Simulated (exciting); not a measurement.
The exciting input:

```xml
<input>
  <title>ZrB2</title>
  <structure speciespath="./" tshift="false">
    <crystal scale="1">
      <basevect>5.990431815064 0.000000000000 0.000000000000</basevect>
      <basevect>-2.995215907532 5.187866131490 0.000000000000</basevect>
      <basevect>0.000000000000 0.000000000000 6.676402398303</basevect>
    </crystal>
    <species speciesfile="Zr.xml" rmt="2.3">
      <atom coord="0.000000000000 0.000000000000 0.000000000000"/>
    </species>
    <species speciesfile="B.xml" rmt="1.45">
      <atom coord="0.666666666700 0.333333333300 0.500000000000"/>
      <atom coord="0.333333333300 0.666666666700 0.500000000000"/>
    </species>
  </structure>
  <groundstate do="fromscratch" ngridk="10 10 8" rgkmax="7" gmaxvr="14" lmaxapw="10" lmaxmat="10" lmaxvr="8" xctype="GGA_PBE" stype="Fermi Dirac" swidth="0.00183747" nempty="16" ValenceRelativity="iora*" epsengy="1e-05" epspot="1e-05" maxscl="60" outputlevel="low"/>
  <properties>
    <bandstructure>
      <plot1d>
        <path steps="80">
          <point coord="0 0 0" label="G"/>
          <point coord="0.5 0 0" label="M"/>
          <point coord="0.3333333333 0.3333333333 0" label="K"/>
          <point coord="0 0 0" label="G"/>
          <point coord="0 0 0.5" label="A"/>
          <point coord="0.5 0 0.5" label="L"/>
          <point coord="0.3333333333 0.3333333333 0.5" label="H"/>
          <point coord="0 0 0.5" label="A" breakafter="true"/>
          <point coord="0.5 0 0.5" label="L"/>
          <point coord="0.5 0 0" label="M" breakafter="true"/>
          <point coord="0.3333333333 0.3333333333 0" label="K"/>
          <point coord="0.3333333333 0.3333333333 0.5" label="H"/>
        </path>
      </plot1d>
    </bandstructure>
    <dos nwdos="300" winddos="-0.6 0.5" inttype="tetra" ngrdos="100" nsmdos="2"/>
  </properties>
</input>
```

System: AlB2-type ZrB2, space group P6/mmm, 3 atoms in the cell.

Computed with exciting sodium: PBE, all-electron LAPW+lo, shipped species files, valence relativity iora*, no spin polarisation, no spin-orbit coupling, 10×10×8 k mesh, Fermi-Dirac smearing of 0.05 eV.

What will the band structure and density of states look like? The path is Γ–M–K–Γ–A–L–H–A|L–M|K–H.

A metal: bands cross the Fermi level along this path. At H the nearest levels lie 2.59 eV below and 4.17 eV above the Fermi level. The density of states at the Fermi level is about 0.21 per eV and cell (mean within 0.25 eV), or 0.07 per atom.

Bands are joined in order of energy, so crossings between the computed points show as kinks or gaps.

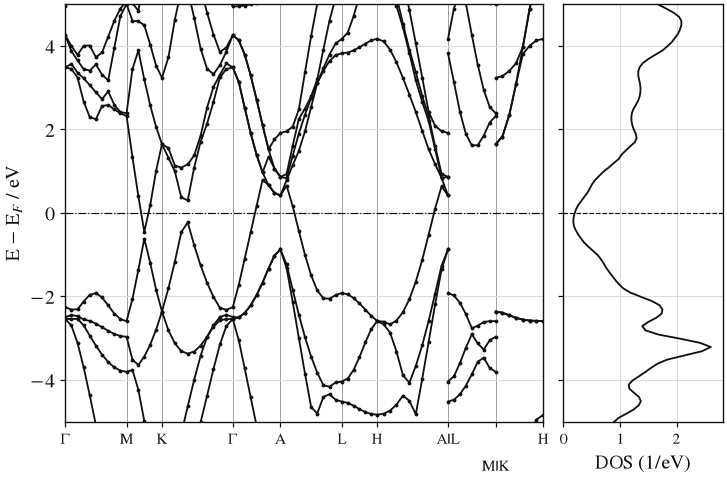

Band structure and density of states. Energies are counted from the Fermi level.

Time and hardware: the PBE band structure behind this (3 atoms in its input) took 9.3 min on one thread of Arm Neoverse V1. Command: `OMP_NUM_THREADS=1 exciting_smp`. The host was shared with other jobs.
